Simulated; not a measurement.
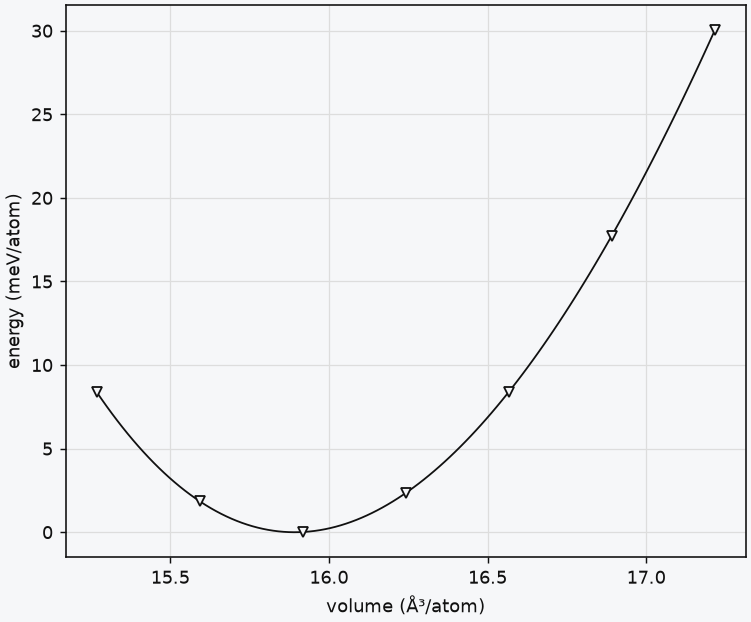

The plot gives the computed energy against volume for Al₂Cu, space group P4/mmm (No. 123).

The given structure:
```yaml
crystal:
  lattice:
    - [4.10518, 0.00000, 0.00000]
    - [0.00000, 4.10518, 0.00000]
    - [0.00000, 0.00000, 2.89131]
  atoms:
    - { symbol: Cu, position: [0.00000, 0.00000, 0.00000] }
    - { symbol: Al, position: [0.00000, 0.50000, 0.50000] }
    - { symbol: Al, position: [0.50000, 0.00000, 0.50000] }
```

Calculation: all-electron LAPW DFT, no spin polarisation; energies at scaled volumes of the given cell, shape and fractions fixed, counted from the fit's minimum, third-order Birch-Murnaghan fit. Level: r2SCAN.

k mesh 7×7×9; occupations Fermi–Dirac; smearing width 0.05 eV; potentials all electron LAPW, scalar relativistic; program settings basis error eV/atom 0.002.

This calculation gives: equilibrium volume 15.89 Å³/atom and bulk modulus 102 GPa.

Now the level changes from r2SCAN to LDA. Predict the effect.

The equilibrium volume falls from 15.89 to 15.37 Å³/atom (−3.3 %) and the bulk modulus hardly changes (102 and 104 GPa).

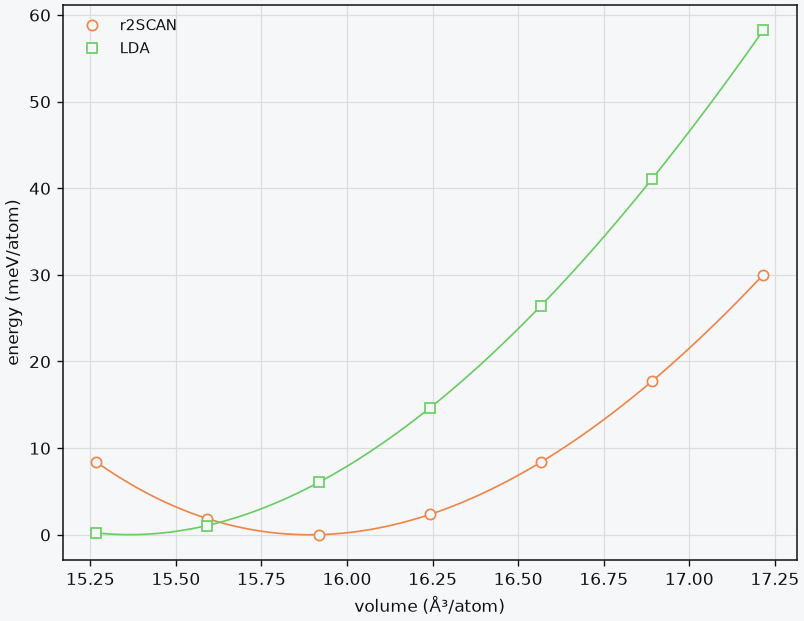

The two results together.

For both, limits of the calculation: the atomic fractions, and in a volume scan the shape, are frozen while scaling, which makes layered, chain and framework solids too stiff.

V0 and the bulk modulus come from third-order Birch–Murnaghan fits.

Wall time of the runs with 3 atoms in the input: LDA equation of state, 30 s; r2SCAN equation of state, 38 s. They ran on 2 threads of Intel Xeon 6975P-C (Granite Rapids). This isn't a like-for-like benchmark. The hosts were shared with other jobs. The program was a development build.
